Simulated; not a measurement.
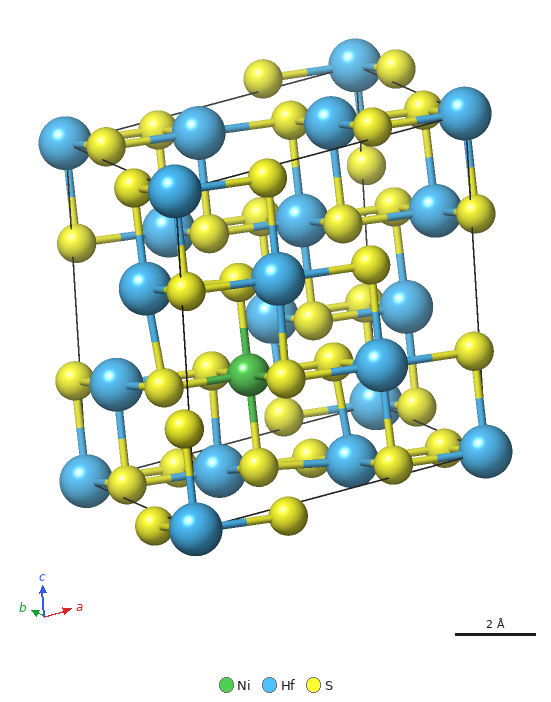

**Figure 1.** The starting structure (ball-and-stick view of the cell of the calculation, seen slightly off an axis).

# Hf$_{8}$NiS$_{18}$ (charge +1): geometry relaxation (part 1 of 3)

Hf$_{8}$NiS$_{18}$ (defect cell, 27 atoms in the cell, total charge +1), computed with DFT PBE+D3(BJ), scalar-relativistic, plane waves, PAW, spin-polarised.

The structure derives from a Materials Project entry. It belongs to a series of runs on one base structure; here: Ni on a Hf site (a), charge +1, atoms relaxed at the host's cell, started again with a moment of 3 μB.

### Input
```yaml
crystal:
  lattice:
    - [-5.4087942841, -3.1227688359, 5.7703877395]
    - [5.4087942841, -3.1227688359, 5.7703877395]
    - [0.0, 6.2455376718, 5.7703877395]
  atoms:
    - { symbol: Ni, position: [0.331853719, 0.3337306864, 0.3342819404], spin: 3.0 }
    - { symbol: Hf, position: [0.331556079, 0.0023151796, 0.6656016492] }
    - { symbol: Hf, position: [1.0000461663, 0.6652295703, 0.3341966183] }
    - { symbol: Hf, position: [0.6631658249, 0.0021412471, 0.3342412298] }
    - { symbol: Hf, position: [0.9998027134, 0.3337137563, 0.6657804757] }
    - { symbol: Hf, position: [0.3317138645, 0.6654128442, 0.0025269232] }
    - { symbol: Hf, position: [0.9987483935, 0.0008305397, 0.0012666791] }
    - { symbol: Hf, position: [0.6643303695, 0.6665720967, 0.6670527344] }
    - { symbol: Hf, position: [0.6632252484, 0.3336874515, 0.0027910495] }
    - { symbol: S, position: [0.6921501669, 0.6940939164, 0.3601369763] }
    - { symbol: S, position: [0.6920072735, 0.359575496, 0.6946906749] }
    - { symbol: S, position: [0.3550028038, 0.0513693684, 0.3575123794] }
    - { symbol: S, position: [0.0495971647, 0.3570449549, 0.3576009318] }
    - { symbol: S, position: [0.3575032899, 0.6942332453, 0.6947522884] }
    - { symbol: S, position: [0.6925612561, 0.0274858828, 0.0280411818] }
    - { symbol: S, position: [0.3549922953, 0.3571182262, 0.0519994815] }
    - { symbol: S, position: [0.0253608352, 0.0274764764, 0.695121499] }
    - { symbol: S, position: [0.0254554961, 0.6945482347, 0.0280837569] }
    - { symbol: S, position: [0.614169352, 0.3103455434, 0.3108530089] }
    - { symbol: S, position: [0.6377648403, 0.972782772, 0.6405084306] }
    - { symbol: S, position: [0.3084057131, 0.6158771674, 0.310996302] }
    - { symbol: S, position: [0.9711215525, 0.9731665859, 0.308264861] }
    - { symbol: S, position: [0.3081742054, 0.3105023277, 0.6165117245] }
    - { symbol: S, position: [0.6378460577, 0.639936331, 0.9732399306] }
    - { symbol: S, position: [0.305628733, 0.9732503062, 0.973710714] }
    - { symbol: S, position: [0.9705285573, 0.6399001043, 0.6404464746] }
    - { symbol: S, position: [0.971147292, 0.3077691065, 0.9737218833] }
  host:
    lattice:
      - [3.6058628561, 0.0, 0.0]
      - [-1.802931428, 3.1227688359, 0.0]
      - [0.0, 0.0, 5.7703877395]
    atoms:
      - { symbol: Hf, position: [0.0, 0.0, 0.0] }
      - { symbol: S, position: [0.6666666667, 0.3333333333, 0.7476059871] }
      - { symbol: S, position: [0.3333333333, 0.6666666667, 0.2523940129] }
total_charge: 1
basis:
  ecutwfc: 420
  xc_grid: 2
kpoints:
  mp_grid: { grid: [2, 2, 2], shift: [0.5, 0.5, 0.5] }
hamiltonian:
  xc: pbe
  dispersion: d3bj
scf:
  occupations: { method: gaussian, width: 0.01 }
output:
  forces: true
  stress: false
  eigenvalues: true
  populations: true
  charged_corrections:
    defect_position: [0.33333333, 0.33333333, 0.33333333]
    epsilon: [[42.1484, 0.0, 0.0], [0.0, 42.1484, 0.0], [0.0, 0.0, 6.4742]]
  write_density: true
  write_potential: true
  elf: true
  volumetric_format: npy
magnetization:
  spin_polarized: true
relax:
  adjacent_minimum: "off"
  f_tol: 0.025
  max_steps: 45
```

Run as:
```bash
dft run input.yaml --threads 4 --pin off --max-ram 10240MiB --backend cpu --events-out ev --progress --plain --runs-dir out
```

### The program's output
```
Warning: where an SCF of this run starts from atoms to list the orders of its open shells, Ni (site 0, from 0) starts with 2.00 μB on its 3d shell, in the place of the 3.00 μB that the deck gives it: its open shells can hold no more by Hund's first rule. To start from spheres of the given moment, type scf.initial_density.shell_occupations: []
Engine: dft, aarch64-unknown-linux-gnu
Pseudopotentials: kind: paw
Pseudopotential: Ni, paw, valence charge 18, recommended cutoff 420 eV (normal), Ni.paw
Pseudopotential: Hf, paw, valence charge 26, recommended cutoff 420 eV (normal), Hf.paw
Pseudopotential: S, paw, valence charge 6, recommended cutoff 420 eV (normal), S.paw
Functional definition: PBE
  parameter kappa = 0.804
  parameter beta = 0.06672455060314922
  exchange = pbe_x(kappa = kappa, mu = beta*pi^2/3)
  correlation = pbe_c(beta = beta)
Crystal: 27 atoms, lattice volume = 584.785 Å³
Basis set: ecut = 420 eV, 11377 PW (Γ), exchange–correlation on 120×120×120 points (8 copies of the dense FFT grid, shifted against one another)
Bands: 202, of which v1, the nominal top of the filled ones, is band 167 counted from 1 (166 counted from 0)
Symmetry: 1 space group operations
Space group: P1 (ITA 1), of the structure as read, at distance tolerance 8.4e-5 Å
Magnetic group: BNS 1.1 (UNI 1), of the structure as read, at distance tolerance 8.4e-5 Å
k-points: 4 of 8 (time reversal used)
Non-local potential: Ni, projectors of the file, l = 0: 3, l = 1: 2, l = 2: 3, l = 3: 1
Non-local potential: Hf, projectors of the file, l = 0: 3, l = 1: 2, l = 2: 2, l = 3: 3
Non-local potential: S, projectors of the file, l = 0: 2, l = 1: 2, l = 2: 2
PAW form: soft (Blöchl's): semilocal exchange-correlation on the pseudo side does not see the compensation charge
PAW one-centre angular grid: Ni, 590 points (default); XC on 64 Gauss nodes
PAW one-centre angular grid: Hf, 590 points (default); XC on 64 Gauss nodes
PAW one-centre angular grid: S, 110 points (default); XC on 64 Gauss nodes
Initial density: superposition of atomic densities (chi_scale 0.1, normalization cell, long waves kept (reshape's long-wave potential 0.31 eV rms))
Starting moments: Σ|m| = 3 μB on 1 of 27 sites
Initial wavefunctions: pseudopotential atomic-orbital guess
Functional: x = pbe(κ = 0.804, μ = 0.2195149727645171), c = pbe(β = 0.06672455060314922)
SCF iter   1: F=—  HF=-147937.578296 eV  |F-HF|=—  |Δ(HF+E_count)|=         —  Δρ=6.71e-2 (↑6.36e-2 ↓6.71e-2)  dr2=3.20e2  dr2_m=8.35e-2  M=2.001 μB ∫|m|=2.982 μB  β_m=0.30  ethr=3.10e-3  ⟨swp⟩=6.0  Hψ=5486  notcnv=0  defer=59
Mixer restart at iter 1: flushing history
preconditioner: auto → Resta (q_TF=auto, 2.484 Å⁻¹)  ε∞=5.2  [insulator: Δε(μ)=0.035 eV  Ē_g=12.109 eV  σ=0.010 eV  W_gap=0.99  n_scr=154 (ndim 8)  ℏωp=24.8 eV  f_vac=0.021  D(μ)=3.91/eV (n_scr^D=14)  ε∞_Penn≈5.2]
spin=Collinear: Resta preconditioning applied to the charge; magnetization (m = ρ↑ − ρ↓) channel mixes plain (no charge-response kernel on spin).
SCF iter   2: F=—  HF=-147904.703371 eV  |F-HF|=—  |Δ(HF+E_count)|=    3.29e1  Δρ=4.82e-2 (↑2.10e-2 ↓4.82e-2)  dr2=2.77e1  dr2_m=2.08e0  M=0.498 μB ∫|m|=1.760 μB  β_m=0.30  ethr=3.10e-3  ⟨swp⟩=4.0  Hψ=3880  notcnv=0  defer=222
SCF iter   3: F=—  HF=-147902.950069 eV  |F-HF|=—  |Δ(HF+E_count)|=    1.75e0  Δρ=2.20e-2 (↑2.20e-2 ↓1.53e-2)  dr2=9.49e0  dr2_m=7.83e-1  M=0.981 μB ∫|m|=1.893 μB  β_m=0.36  ethr=3.10e-3  ⟨swp⟩=3.5  Hψ=3312  notcnv=0  defer=234
SCF iter   4: F=—  HF=-147901.224707 eV  |F-HF|=—  |Δ(HF+E_count)|=    1.73e0  Δρ=2.46e-2 (↑8.06e-3 ↓2.46e-2)  dr2=3.41e0  dr2_m=1.01e0  M=0.446 μB ∫|m|=1.410 μB  β_m=0.43  ethr=2.85e-3  ⟨swp⟩=2.5  Hψ=2371  notcnv=0  defer=234
SCF iter   5: F=—  HF=-147902.235463 eV  |F-HF|=—  |Δ(HF+E_count)|=    1.01e0  Δρ=1.17e-2 (↑5.96e-3 ↓1.17e-2)  dr2=8.40e-1  dr2_m=3.37e-1  M=0.139 μB ∫|m|=0.971 μB  β_m=0.57  ethr=1.02e-3  ⟨swp⟩=3.0  Hψ=3134  notcnv=0  defer=234
SCF iter   6: F=—  HF=-147902.402430 eV  |F-HF|=—  |Δ(HF+E_count)|=   1.67e-1  Δρ=5.42e-3 (↑3.01e-3 ↓5.42e-3)  dr2=1.39e-1  dr2_m=8.74e-2  M=0.068 μB ∫|m|=0.673 μB  β_m=0.60  ethr=2.52e-4  ⟨swp⟩=3.0  Hψ=2946  notcnv=0  defer=234
SCF iter   7: F=—  HF=-147902.393802 eV  |F-HF|=—  |Δ(HF+E_count)|=         —  Δρ=3.79e-3 (↑3.79e-3 ↓1.19e-3)  dr2=4.09e-2  dr2_m=2.86e-2  M=-0.021 μB ∫|m|=0.447 μB  β_m=0.60  ethr=4.19e-5  ⟨swp⟩=3.0  Hψ=2895  notcnv=0  defer=234
Mixer restart at iter 7: flushing history
SCF iter   8: F=—  HF=-147902.422837 eV  |F-HF|=—  |Δ(HF+E_count)|=   2.90e-2  Δρ=2.38e-3 (↑7.47e-4 ↓2.38e-3)  dr2=1.35e-2  dr2_m=1.13e-2  M=0.055 μB ∫|m|=0.466 μB  β_m=0.67  ethr=1.23e-5  ⟨swp⟩=3.0  Hψ=3212  notcnv=0  defer=234
SCF iter   9: F=—  HF=-147902.429969 eV  |F-HF|=—  |Δ(HF+E_count)|=   7.13e-3  Δρ=3.49e-3 (↑3.49e-3 ↓1.84e-3)  dr2=1.16e-1  dr2_m=5.12e-3  M=0.262 μB ∫|m|=0.539 μB  β_m=0.30  ethr=4.06e-6  ⟨swp⟩=4.0  Hψ=3215  notcnv=0  defer=234  recentre
SCF iter  10: F=—  HF=-147902.421811 eV  |F-HF|=—  |Δ(HF+E_count)|=   8.16e-3  Δρ=1.12e-3 (↑7.76e-4 ↓1.12e-3)  dr2=7.67e-4  dr2_m=4.61e-3  M=0.384 μB ∫|m|=0.583 μB  β_m=0.50  ethr=4.06e-6  ⟨swp⟩=3.0  Hψ=3137  notcnv=0  defer=234
SCF iter  11: F=—  HF=-147902.424888 eV  |F-HF|=—  |Δ(HF+E_count)|=   3.08e-3  Δρ=7.00e-4 (↑6.39e-4 ↓7.00e-4)  dr2=1.01e-3  dr2_m=2.08e-3  M=0.736 μB ∫|m|=0.760 μB  β_m=0.75  ethr=2.30e-7  ⟨swp⟩=3.0  Hψ=3371  notcnv=0  defer=234
SCF iter  12: F=—  HF=-147902.429405 eV  |F-HF|=—  |Δ(HF+E_count)|=   4.52e-3  Δρ=6.85e-4 (↑5.45e-4 ↓6.85e-4)  dr2=1.58e-3  dr2_m=1.59e-3  M=0.998 μB ∫|m|=1.068 μB  β_m=0.87  ethr=2.30e-7  ⟨swp⟩=2.0  Hψ=2957  notcnv=0  defer=234
SCF iter  13: F=—  HF=-147902.430374 eV  |F-HF|=—  |Δ(HF+E_count)|=   9.69e-4  Δρ=4.13e-4 (↑4.13e-4 ↓3.69e-4)  dr2=2.80e-4  dr2_m=7.36e-4  M=1.000 μB ∫|m|=1.202 μB  β_m=0.77  ethr=2.30e-7  ⟨swp⟩=3.0  Hψ=3371  notcnv=0  defer=234
SCF iter  14: F=—  HF=-147902.431172 eV  |F-HF|=—  |Δ(HF+E_count)|=   7.98e-4  Δρ=8.19e-5 (↑7.81e-5 ↓8.19e-5)  dr2=2.80e-5  dr2_m=2.68e-5  M=1.000 μB ∫|m|=1.166 μB  β_m=0.89  ethr=8.41e-8  ⟨swp⟩=2.0  Hψ=2968  notcnv=0  defer=234
SCF iter  15: F=—  HF=-147902.431200 eV  |F-HF|=—  |Δ(HF+E_count)|=   2.76e-5  Δρ=1.41e-5 (↑1.11e-5 ↓1.41e-5)  dr2=1.42e-6  dr2_m=6.55e-7  M=1.000 μB ∫|m|=1.161 μB  β_m=0.83  ethr=8.41e-9  ⟨swp⟩=2.0  Hψ=2949  notcnv=0  defer=234
SCF iter  16: F=—  HF=-147902.431201 eV  |F-HF|=—  |Δ(HF+E_count)|=   4.24e-7  Δρ=8.60e-6 (↑7.39e-6 ↓8.60e-6)  dr2=9.31e-7  dr2_m=9.30e-8  M=1.000 μB ∫|m|=1.161 μB  β_m=0.75  ethr=4.25e-10  ⟨swp⟩=2.0  Hψ=2912  notcnv=0  defer=234
SCF iter  17: F=-147902.431200 eV  HF=-147902.431201 eV  |F-HF|=6.53e-7  |Δ(HF+E_count)|=   4.39e-9  Δρ=6.61e-6 (↑5.73e-6 ↓6.61e-6)  dr2=7.25e-7  dr2_m=1.11e-8  M=1.000 μB ∫|m|=1.161 μB  ethr=2.79e-10  ⟨swp⟩=14.1  Hψ=14020  notcnv=0
SCF 1 converged in 17 iterations: F = -147902.431200 eV  dr2 = 7.25e-7
  greatest PAW one-centre occupation: 1.000 electrons in one spin orbital (limit 2), on the Ni atom at site 0 (counted from 0), in its partial waves of l = 1
relax step   1: F+E_penalty+E_count = -147902.43119989 eV  Δ(F+E_penalty+E_count) = +0.000e0 eV  max|allowed force component| = 1.168e-2 eV/Å  Δτ_max = 0.0000 Å  (17 SCF iters, dr2 threshold 1.56e-5 eV, accepted)
Initial density: handed on by an earlier stage of this run
Starting moments: Σ|m| = 3 μB on 1 of 27 sites; this step starts from the density that it was given
Initial wavefunctions: those handed on with the density
iter 1 solved again at ethr=1.71e-11 eV; its pass at ethr=3.10e-3 eV (dr2=5.71e-8 eV) is discarded
SCF iter   1: F=—  HF=-147902.431200 eV  |F-HF|=—  |Δ(HF+E_count)|=         —  Δρ=2.85e-6 (↑1.75e-6 ↓2.85e-6)  dr2=5.70e-8  dr2_m=1.17e-8  M=1.000 μB ∫|m|=1.161 μB  β_m=0.65  ethr=1.71e-11  ⟨swp⟩=1.0  Hψ=3792  notcnv=0
preconditioner: auto → Resta (q_TF=auto, 2.484 Å⁻¹)  ε∞=5.8  [insulator: Δε(μ)=0.043 eV  Ē_g=11.291 eV  σ=0.010 eV  W_gap=0.51  n_scr=154 (ndim 8)  ℏωp=24.8 eV  f_vac=0.059  D(μ)=32.71/eV (n_scr^D=310)  ε∞_Penn≈5.8]
spin=Collinear: Resta preconditioning applied to the charge; magnetization (m = ρ↑ − ρ↓) channel mixes plain (no charge-response kernel on spin).
iter 2 did not close the SCF: its close was put off for a magnetic moment that had not settled (scf_convergence_deferred on its scf_iter line)
SCF iter   2: F=-147902.431200 eV  HF=-147902.431201 eV  |F-HF|=2.09e-8  |Δ(HF+E_count)|=   3.10e-8  Δρ=1.36e-6 (↑1.36e-6 ↓1.15e-6)  dr2=1.30e-8  dr2_m=3.31e-9  M=1.000 μB ∫|m|=1.161 μB  β_m=0.40  ethr=1.71e-11  ⟨swp⟩=6.0  Hψ=10894  notcnv=0
SCF iter   3: F=—  HF=-147902.431201 eV  |F-HF|=—  |Δ(HF+E_count)|=   1.89e-9  Δρ=2.74e-6 (↑2.04e-6 ↓2.74e-6)  dr2=1.17e-7  dr2_m=2.61e-9  M=1.000 μB ∫|m|=1.161 μB  β_m=0.58  ethr=3.91e-12  ⟨swp⟩=2.0  Hψ=2942  notcnv=0
iter 4 did not close the SCF: its close was put off for a magnetic moment that had not settled (scf_convergence_deferred on its scf_iter line)
SCF iter   4: F=-147902.431201 eV  HF=-147902.431201 eV  |F-HF|=9.90e-10  |Δ(HF+E_count)|=   1.28e-9  Δρ=3.85e-7 (↑2.78e-7 ↓3.85e-7)  dr2=1.21e-9  dr2_m=3.88e-10  M=1.000 μB ∫|m|=1.161 μB  β_m=0.51  ethr=3.91e-12  ⟨swp⟩=5.0  Hψ=9639  notcnv=0
SCF iter   5: F=-147902.431201 eV  HF=-147902.431201 eV  |F-HF|=1.16e-9  |Δ(HF+E_count)|=  4.07e-10  Δρ=3.16e-7 (↑1.59e-7 ↓3.16e-7)  dr2=1.32e-9  dr2_m=9.02e-11  M=1.000 μB ∫|m|=1.161 μB  ethr=1.00e-12  ⟨swp⟩=4.9  Hψ=9084  notcnv=0
SCF 2 converged in 5 iterations: F = -147902.431201 eV  dr2 = 1.32e-9
relax step   2: F+E_penalty+E_count = -147902.43120052 eV  Δ(F+E_penalty+E_count) = -6.242e-7 eV  max|allowed force component| = 1.167e-2 eV/Å  Δτ_max = 0.0000 Å  (5 SCF iters, accepted)
```

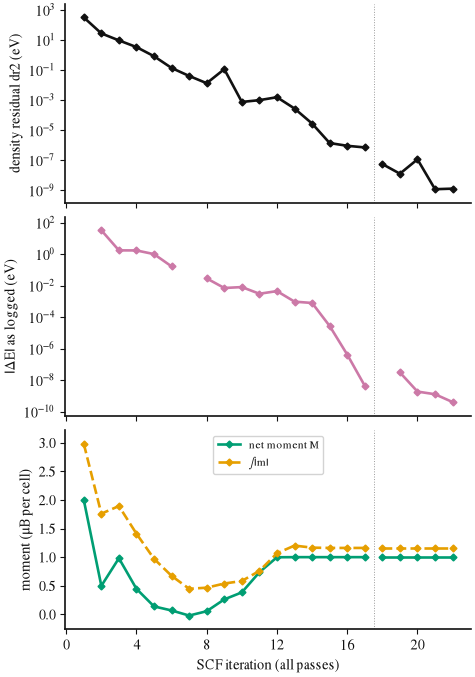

**Figure 2.** Convergence of the self-consistent field: density residual dr2, size of the energy change and magnetic moment against the SCF iteration. The dotted lines part the SCF passes of the relaxation: geometry steps, rejected trials and re-solves on a re-selected basis. The passes take 17 and 5 iterations. The net moment goes from 2.0 to 1.0 μB per cell, with excursions between 0.0 and 2.0 on the way.

```
SCF converged after 5 iterations
Magnetization: 1.0000 μB (167.0000 up, 166.0000 down)
Absolute magnetization: 1.1661 μB (∫|ρ↑−ρ↓|, with the PAW one-centre terms)
Spin contamination: 0.0014 ħ² per cell (⟨S²⟩ above its minimum at these occupations)
```

Time and hardware: the PBE+D3(BJ) relaxation behind this (27 atoms in its input) took 2.6 min of wall time on 4 threads of Arm Neoverse V2, with a peak memory of 2.7 GiB. The machine was shared with other jobs. The program was a development build.
